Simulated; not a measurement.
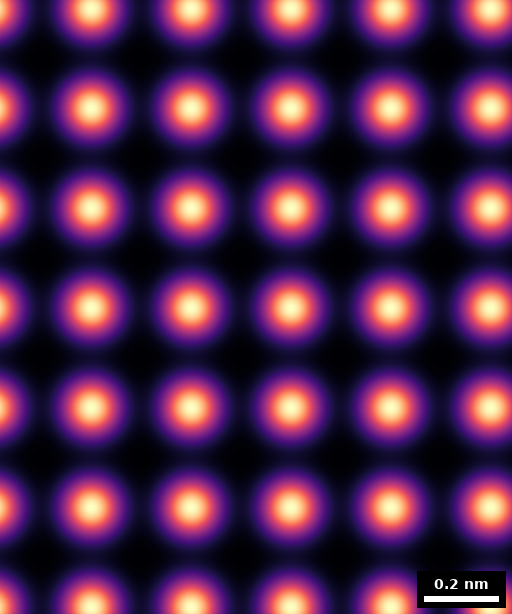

HAADF-like image of InP (Fm-3m, No. 225). The image is simulated as a sum over atoms of Z^1.7, blurred by a 1.30 Å probe (no channelling). Model: a calculation's input that goes back to an entry of the Crystallography Open Database (an earlier step may have relaxed or displaced it).

```
CELL_PARAMETERS angstrom
5.45908 0.00000 0.00000
0.00000 5.45908 0.00000
0.00000 0.00000 5.45908
ATOMIC_POSITIONS crystal
In 0.00000 0.00000 0.00000
P 0.50000 0.00000 0.00000
In 0.00000 0.50000 0.50000
P 0.50000 0.50000 0.50000
In 0.50000 0.00000 0.50000
P 0.00000 0.00000 0.50000
In 0.50000 0.50000 0.00000
P 0.00000 0.50000 0.00000
```

Which beam direction gives this image, [111], [001], [210] or [110]? (Directions equivalent by symmetry count as one.)

Answer. [001]. The projected cells are 2.23 × 2.23 Å, 120° for [111]; 2.73 × 2.73 Å, 90° for [001]; 1.22 × 2.73 Å, 90° for [210]; 3.34 × 3.34 Å, 109° for [110], and the image repeats as the [001] one does.

Time and hardware: the PBEsol single point behind this (2 atoms in its input) took 3.3 s (wall time) on 4 threads (processor not recorded). The program was a development build.
